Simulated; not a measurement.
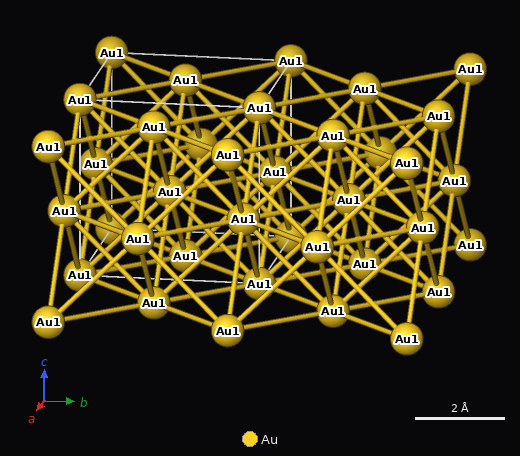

The starting point is a symmetric starting cell of Au. The picture is a ball-and-stick view of the conventional cell (4 times the calculation's cell), repeated 2 × 2 × 1 with one cell outlined, seen slightly off an axis. Lengths and directions refer to the drawn axes.

Computed with DFT PBEsol, scalar-relativistic, plane waves, PAW. Settings: plane-wave cutoff 420 eV; k-point mesh 16 × 16 × 16; occupations gaussian; smearing width 0.1 eV; no spin polarisation.

The variant: The cell is strained by +6.5 % along c and +0.5 % across it (volume +7.5 %), the atoms keeping their fractional coordinates. No relaxation follows. The starting cell wasn't computed here and needn't be at equilibrium, so the pressure needn't be due to the change alone.

Question: What does the calculation give for the changed structure?

Answer: Near-neighbour distances before and after: Au–Au 2.893 → 2.907 to 2.995 Å. The space group (tolerance 0.01 Å) goes from Fm-3m (No. 225) to I4/mmm (No. 139). The pressure is −10.9 GPa (not all of it need come from the change, since the unchanged cell can be under pressure at this level too). The principal stresses (compression positive) are −11.7 GPa along c and −10.5 GPa across it. All forces vanish by symmetry.

The changed structure in the same view:

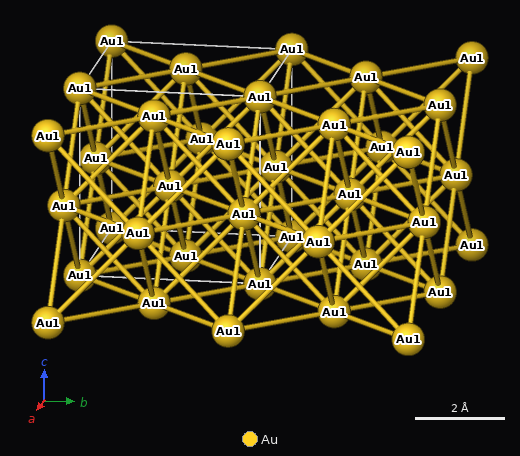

Cost: the PBEsol single point behind this needed 4.9 s (wall time) on one thread (processor not recorded). The program was a development build.
